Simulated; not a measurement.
**Geometry relaxation, with input and output: Si (part 1 of 2)**

- system: Si (slab, 4 atoms in the cell)
- method: DFT PBE, scalar-relativistic, plane waves, PAW, PAW set soft_1, no spin polarisation

The structure derives from an entry of the Crystallography Open Database. The input holds or restrains some coordinates. Figures and captions count atoms from 1; the log counts them from 0 in places.

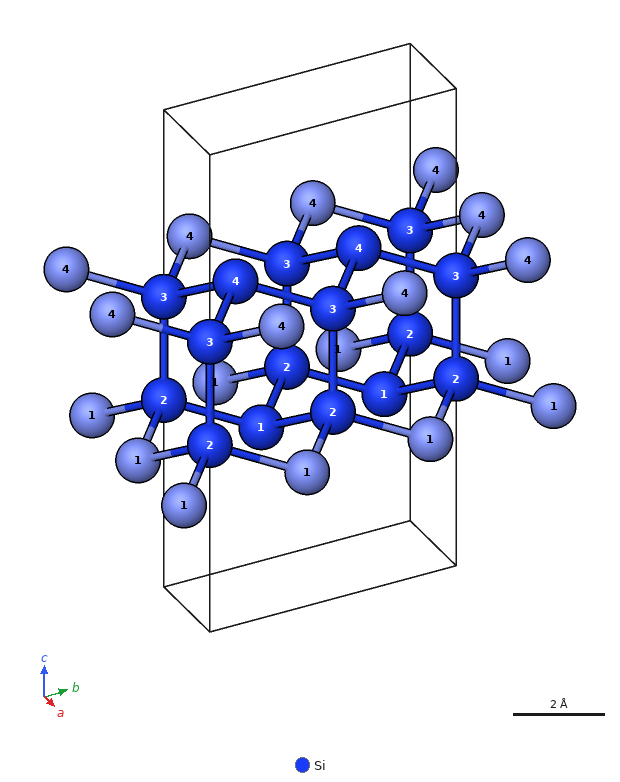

Fig. 1: The starting structure (ball-and-stick view of the 1 × 2 repeat of the cell, with the vacuum cut short, seen slightly off an axis; neighbours outside the cell are drawn fainter; atoms are numbered from 1 in the order of the input). An atom can appear more than once, as a periodic image. Near neighbours in the periodic cell (some may lie outside the picture): Si has 3 Si at 2.37 Å; Si has 4 Si at 2.37 Å.

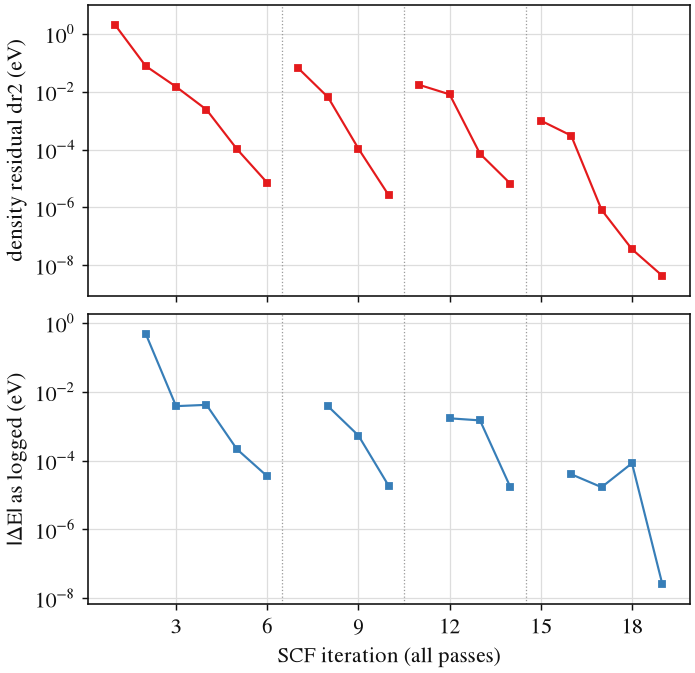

Fig. 2: Convergence of the self-consistent field: density residual dr2 and size of the energy change against the SCF iteration. The dotted lines part the SCF passes of the relaxation: geometry steps, rejected trials and re-solves on a re-selected basis. The passes take 6, 4, 4 and 5 iterations.

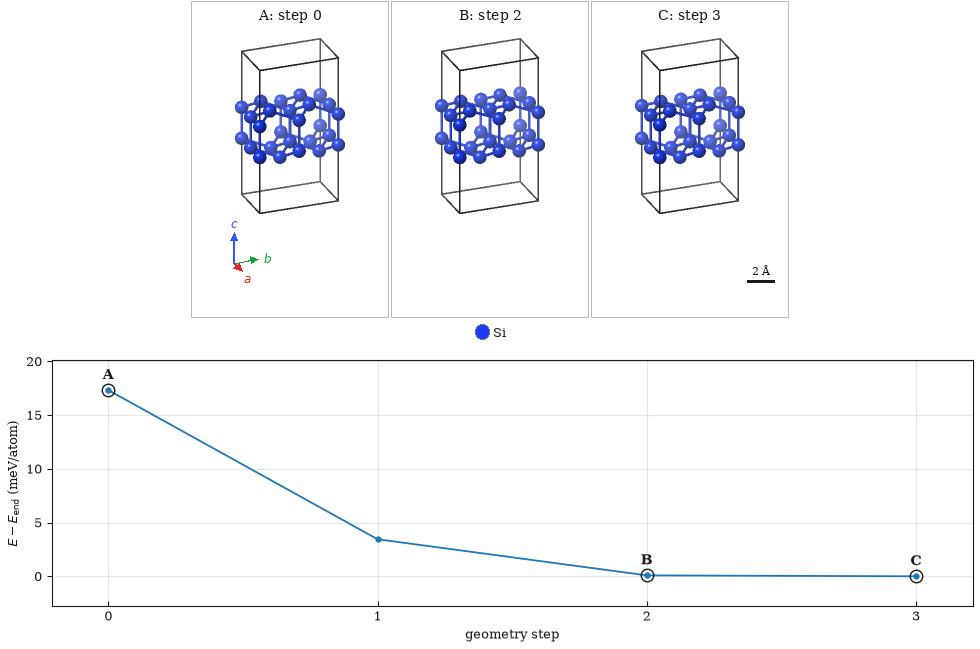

Fig. 3: Frames of the restrained relaxation (ball-and-stick view of the 2 × 2 repeat of the cell, with the vacuum cut short, seen slightly off an axis) above the curves, on which the letters mark them (the first geometry is step 0 here and step 1 in the log).

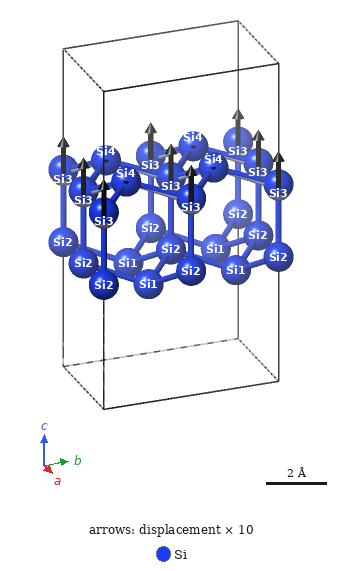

Fig. 4: Start (faint) and end (solid) with the displacements as black arrows, magnified 10 times (ball-and-stick view of the 2 × 2 repeat of the cell, with the vacuum cut short, seen slightly off an axis). Over 3 geometry steps the energy falls by 17.3 meV per atom. The largest force component left free by the constraints goes from 1.1 to 0.0011 eV/Å. Si3 moves most: 0.13 Å. The cell stays as it was. Among the contacts that change: Si2–Si3 2.368 → 2.497 Å, Si3–Si4 2.368 → 2.326 Å. Among the angles that change: Si2–Si3–Si4 109.5° → 106.3°, Si4–Si3–Si4 109.5° → 112.5°. (Atoms are counted from 1 in the order of the input.)

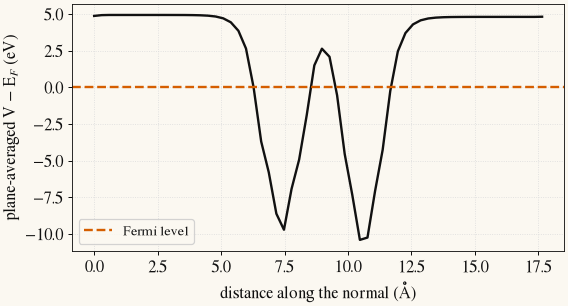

Fig. 5: Plane average of the electrostatic potential energy of an electron across the cell, from the Fermi level. The vacuum level lies 4.81 eV above the Fermi level on the upper side and 4.94 eV on the lower.

These pictures come from the run below.

The input:
```yaml
crystal:
  lattice:
    - [3.8675357018, 0.0, 0.0]
    - [-1.9337678509, 3.3493841678, 0.0]
    - [0.0, 0.0, 17.9472870964]
  atoms:
    - { symbol: Si, position: [0.3333333333, 0.6666666667, 0.3900310929] }
    - { symbol: Si, position: [0.0, 0.0, 0.4340186557] }
    - { symbol: Si, position: [0.0, 0.0, 0.5659813443] }
    - { symbol: Si, position: [0.6666666667, 0.3333333333, 0.6099689071] }
basis:
  ecutwfc: 420
kpoints:
  mp_grid: { grid: [9, 9, 1] }
hamiltonian:
  xc: pbe
  pseudopotentials: { kind: paw, paw: { folder: soft_1 } }
scf:
  occupations: { method: gaussian, width: 0.05 }
output:
  forces: true
  eigenvalues: true
relax:
  adjacent_minimum: "off"
  f_tol: 0.03
  max_steps: 50
  constraints: [{ sites: [0, 1] }]
efield:
  axis: 3
  dipole_correction: true
  ramp_width: 0.04
```

Command:
```bash
dft run input.yaml --threads 1 --pin off --max-ram 3072MiB --backend cpu --events-out ev --progress --plain --runs-dir out
```

The program's output:
```
Engine: dft, aarch64-unknown-linux-gnu
Pseudopotentials: kind: paw
Pseudopotential: Si, paw, valence charge 4, recommended cutoff 420 eV (normal), [file]
Functional definition: PBE
  parameter kappa = 0.804
  parameter beta = 0.06672455060314922
  exchange = pbe_x(kappa = kappa, mu = beta*pi^2/3)
  correlation = pbe_c(beta = beta)
Crystal: 4 atoms, lattice volume = 232.487 Å³
Basis set: ecut = 420 eV, 4583 PW (Γ), exchange–correlation on 54×54×240 points (8 copies of the dense FFT grid, shifted against one another)
Bands: 12, of which v1, the nominal top of the filled ones, is band 8 counted from 1 (7 counted from 0)
Symmetry: 6 space group operations
k-points: 12 of 81 (time reversal used)
Non-local potential: Si, projectors of the file, l = 0: 2, l = 1: 2, l = 2: 1
PAW form: soft (Blöchl's): semilocal exchange-correlation on the pseudo side does not see the compensation charge
PAW one-centre angular grid: Si, 110 points (default); XC on 64 Gauss nodes
Initial density: superposition of atomic densities (neutral atoms: chi_scale 0, normalization atom)
Initial wavefunctions: pseudopotential atomic-orbital guess
Functional: x = pbe(κ = 0.804, μ = 0.2195149727645171), c = pbe(β = 0.06672455060314922)
SCF iter   1: F=—  HF=-2541.595790 eV  |F-HF|=—  |Δ(HF+E_count)|=         —  Δρ=2.45e-2  dr2=1.97e0  ethr=3.10e-3  p=0.000 e·Å  D=4.82e-15 V/Å  ΔV_dip=-0.00 eV  dr2_dipole=3.87e-9  V_vac-E_F(+/−)=6.18/6.18 eV  ⟨swp⟩=10.0  Hψ=1434  notcnv=0
efield: sawtooth ramp at fractional position 0.9800 (placed from the atoms, in the widest stretch of the axis that holds none; the zero of the levels goes with the place), width 0.0400; the density the first Hamiltonian is built on has a dipole p = 0.000 e·Å; the dipole correction subtracts the counter field D = 4.82e-15 V/Å, which shifts the + side's vacuum level by -0.00 eV against the − side's; the planar-averaged density in the ramp window peaks in size at 3.5e-8 e/Å³
preconditioner: auto → LDOS  [insulator: Δε(μ)=0.105 eV  Ē_g=7.297 eV  σ=0.050 eV  W_gap=0.66  n_scr=8 (ndim 8)  ℏωp=9.7 eV  f_vac=0.517  D(μ)=1.61/eV (n_scr^D=6)  ε∞_Penn≈2.8  β→1.0]
SCF iter   2: F=—  HF=-2541.104849 eV  |F-HF|=—  |Δ(HF+E_count)|=   4.91e-1  Δρ=5.69e-3  dr2=7.67e-2  ethr=3.10e-3  p=-0.000 e·Å  D=-1.66e-4 V/Å  ΔV_dip=0.00 eV  dr2_dipole=6.29e-6  V_vac-E_F(+/−)=4.98/4.98 eV  ⟨swp⟩=3.2  Hψ=422  notcnv=0
SCF iter   3: F=—  HF=-2541.108687 eV  |F-HF|=—  |Δ(HF+E_count)|=   3.84e-3  Δρ=1.53e-3  dr2=1.47e-2  ethr=4.79e-4  p=0.000 e·Å  D=1.90e-4 V/Å  ΔV_dip=-0.00 eV  dr2_dipole=1.44e-5  V_vac-E_F(+/−)=4.95/4.95 eV  ⟨swp⟩=3.0  Hψ=318  notcnv=0
SCF iter   4: F=—  HF=-2541.104492 eV  |F-HF|=—  |Δ(HF+E_count)|=   4.19e-3  Δρ=4.25e-4  dr2=2.38e-3  ethr=9.20e-5  p=-0.000 e·Å  D=-4.53e-6 V/Å  ΔV_dip=0.00 eV  dr2_dipole=1.24e-9  V_vac-E_F(+/−)=4.92/4.92 eV  ⟨swp⟩=2.5  Hψ=281  notcnv=0
SCF iter   5: F=—  HF=-2541.104276 eV  |F-HF|=—  |Δ(HF+E_count)|=   2.16e-4  Δρ=1.68e-4  dr2=1.04e-4  ethr=1.49e-5  p=-0.000 e·Å  D=-5.49e-6 V/Å  ΔV_dip=0.00 eV  dr2_dipole=1.42e-8  V_vac-E_F(+/−)=4.87/4.87 eV  ⟨swp⟩=1.8  Hψ=207  notcnv=0
SCF iter   6: F=-2541.104311 eV  HF=-2541.104311 eV  |F-HF|=5.23e-7  |Δ(HF+E_count)|=   3.51e-5  Δρ=4.31e-5  dr2=7.08e-6  ethr=1.41e-7  p=0.000 e·Å  D=4.45e-6 V/Å  ΔV_dip=-0.00 eV  dr2_dipole=2.68e-9  V_vac-E_F(+/−)=4.85/4.85 eV  ⟨swp⟩=7.4  Hψ=1079  notcnv=0
SCF 1 converged in 6 iterations: F = -2541.104311 eV  dr2 = 7.08e-6
  greatest PAW one-centre occupation: 0.659 electrons in one spin orbital (limit 2), on the Si atom at site 3 (counted from 0), in its partial waves of l = 0
relax step   1: F+E_penalty+E_count = -2541.10431098 eV  Δ(F+E_penalty+E_count) = +0.000e0 eV  max|allowed force component| = 1.120e0 eV/Å  Δτ_max = 0.0000 Å  (6 SCF iters, dr2 threshold 2.25e-5 eV, accepted)
Initial density: handed on by an earlier stage of this run
Initial wavefunctions: those handed on with the density
iter 1 solved again at ethr=4.64e-4 eV; its pass at ethr=3.10e-3 eV (dr2=7.42e-2 eV) is discarded
```

Timing: a run of the PBE relaxation behind this (4 atoms in its input) took 4.7 s of wall time on one thread of AMD EPYC 9R45 (Zen 5), with a peak memory of 0.43 GiB. The host was shared with other jobs. The program was a development build.
